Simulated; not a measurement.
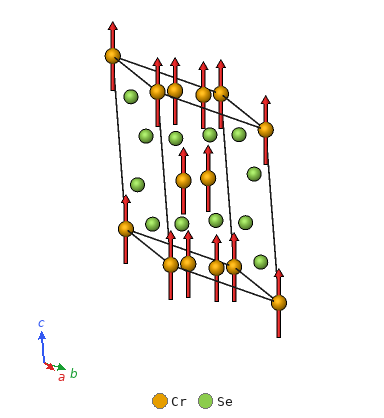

Drawn in the spheres-only manner and seen slightly off an axis. One cell (the run's own, in a reduced setting) is framed, with atoms on its boundary repeated. Arrows are the site magnetic moments above 0.25 μB (those induced on non-metal atoms are left out); longer means larger, and red and blue are up and down (without spin-orbit coupling the axis itself is arbitrary).

This is the state reached for Cr$_{5}$Se$_{8}$. Method used: DFT PBE, scalar-relativistic, plane waves, PAW. It ran with wavefunction cutoff 420 eV, k-points about 0.17 Å⁻¹ apart, Gaussian smearing of 0.1 eV, collinear spins.

Q: Classify the order and state the moments.

A: Ferromagnetic (within this cell). Site moments: 5 Cr +2.7 to +2.9 μB. The net spin moment of the whole cell is 14.0 μB, including what lies between the atoms and on sites without an arrow.

The model was built from a structure listed in the Materials Project. What is shown is the relaxed result from DFT PBE, scalar-relativistic, plane waves, PAW.

Timing: the PBE cell relaxation behind this (13 atoms in its input) took 15 min of wall time on 8 threads of AMD EPYC 7R43 (Zen 3), with a peak memory of 5.4 GiB. The host was shared, so the time is rough. The program was a development build.
